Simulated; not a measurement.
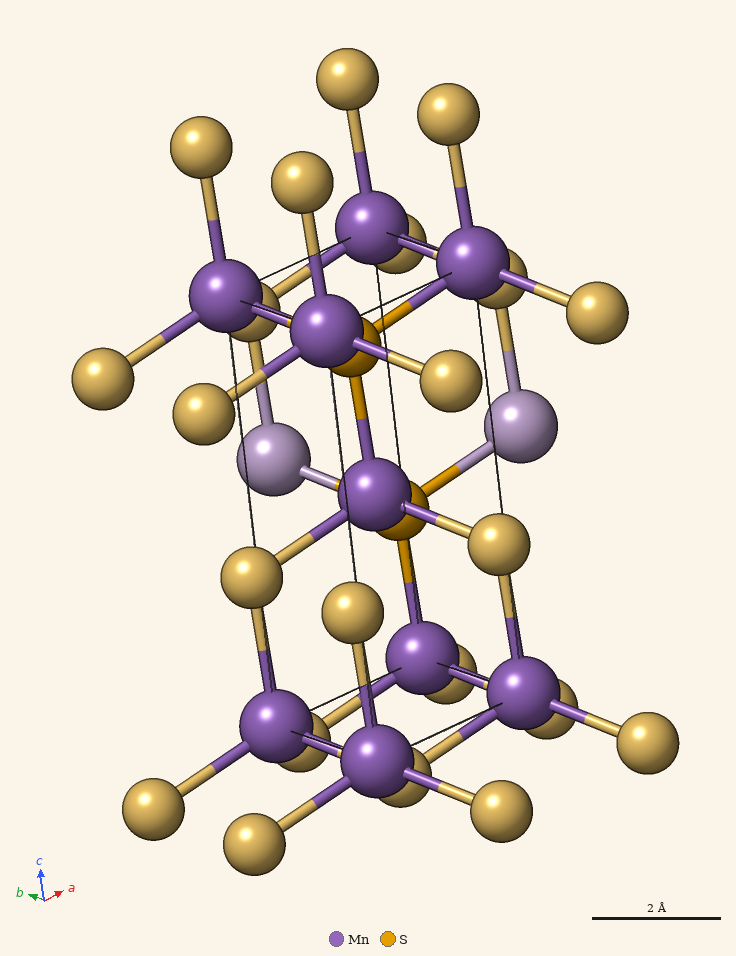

A ball-and-stick rendering, viewed slightly off an axis. Atoms at the boundary of the cell (the run's own, in a reduced setting) (the box) are drawn once for each face, edge or corner they touch. Atoms just outside the outline that bond to atoms inside are added, in fainter colours.

```
CELL_PARAMETERS angstrom
0.00000 2.78814 2.78814
2.78814 2.78814 0.00000
-2.78814 5.57627 -2.78814
ATOMIC_POSITIONS crystal
Mn 0.00000 0.00000 0.00000
Mn 0.50000 0.50000 0.50000
S 0.37500 0.37500 0.87500
S 0.87500 0.87500 0.37500
```

Method used: DFT, PAW plane waves, r2SCAN. It ran with plane waves to 500 eV, k-points about 0.33 Å⁻¹ apart, Methfessel-Paxton smearing of 0.074 eV, collinear spins. The state is antiferromagnetic.

Question: List the Bader charges.

Answer: Mn +1.23 e; S -1.23 e. The transfer is large, as in an ionic solid.

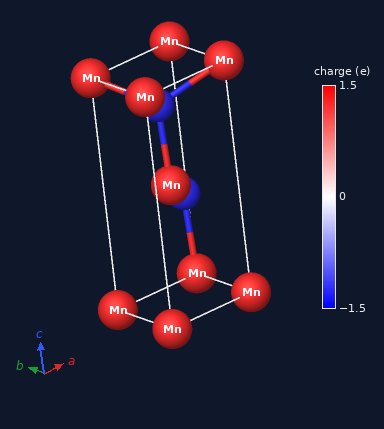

The atoms coloured by those charges.

Where the cell comes from: a structure as deposited in the Crystallography Open Database, scaled to 99.3 % of the listed volume. No relaxation was applied. The program was used for an electronic-structure calculation on it.

Timing: the run behind this (4 atoms in its input) took 85 s on one thread (processor not recorded). The program was a development build.
